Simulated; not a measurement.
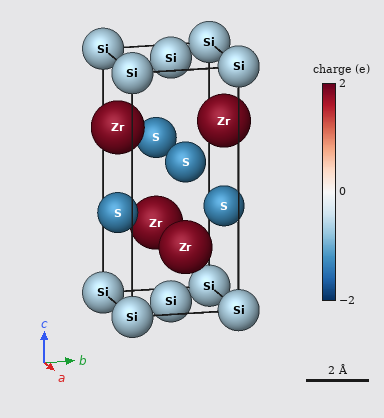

Shown here is a spheres-only view of the crystal, taken slightly off an axis. The edges of the simulation cell are marked. The atoms of this ZrSiS cell are coloured by their Bader charge.

All computed values are from the program, DFT, PAW plane waves, r2SCAN. Settings: a cutoff energy of 500 eV, a 7×7×3 mesh of k-points, Methfessel-Paxton smearing of 0.051 eV, no spin polarisation.

Q: Which way does the charge move?

A: Most positive: Zr; most negative: S. Charges: about Zr +1.8 e; Si -0.6 e; S -1.2 e.

Where the cell comes from: a structure as deposited in the Crystallography Open Database, scaled to 102.3 % of the listed volume. No relaxation was applied. The program was used for an electronic-structure calculation on it.

Run time: the run behind this (6 atoms in its input) took 75 s of wall time on one thread (processor not recorded). The program was a development build.
